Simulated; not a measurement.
System: WSe₂, space group P-6m2 (No. 187).

The given structure:
```
CELL_PARAMETERS angstrom
3.31794 0.00000 0.00000
-1.65897 2.87342 0.00000
0.00000 0.00000 16.65814
ATOMIC_POSITIONS crystal
W 0.00000 0.00000 0.00000
Se 0.33333 0.66667 0.09979
Se 0.33333 0.66667 0.90021
```

Method: deformation of a crystal at fixed volume, lengths along the axis scaled against those across it, fractional coordinates fixed, by plane-wave density functional theory with PAW datasets, free energies less that of the undisturbed cell; scalar-relativistic. Level: LDA, no spin polarisation.

| setting | value |
| --- | --- |
| wave cutoff | 420 eV |
| k mesh | 12×12×2 |
| occupations | Gaussian |
| smearing width | 0.05 eV |
| k shift | (0, 0, 0) (mesh steps) |
| start | as given |
| path | axial |
| axis direction | (0, 0, 1) (Cartesian unit vector) |

Predict the energy change against relative axial ratio. The relative axial ratio takes the values 0.85, 0.92, 1.00, 1.10, 1.20.

The energy change is 188 meV/atom at relative axial ratio 0.85 and 173 meV/atom at 1.20; the lowest computed point is at relative axial ratio 1.00 (0 meV/atom), and no other minimum shows.

```json
{"axial ratio relative to the start": "0.85", "energy change (meV/atom)": "188"}
{"axial ratio relative to the start": "0.92", "energy change (meV/atom)": "59"}
{"axial ratio relative to the start": "1.00", "energy change (meV/atom)": "0"}
{"axial ratio relative to the start": "1.10", "energy change (meV/atom)": "36"}
{"axial ratio relative to the start": "1.20", "energy change (meV/atom)": "173"}
```

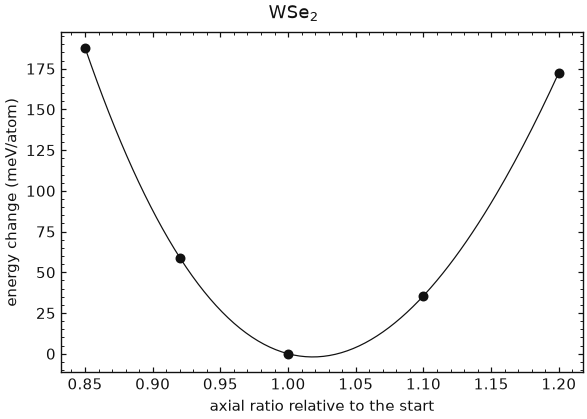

Keep in mind: gap closes along the scan on a mesh chosen for the insulator; reference crystal is not relaxed; the atomic fractions, and in a volume scan the shape, are frozen while scaling, which makes layered, chain and framework solids too stiff.

Cost: 5 of the runs behind this (LDA single point; inputs of 3 atoms) took 12 to 17 s of wall time each (median 15 s), on one thread (processor not recorded). Launch command: `dft run input.yaml --threads 1 --pin off --max-ram 1228MiB --backend cpu --events-out ev --progress --plain --runs-dir out`. The program was a development build.
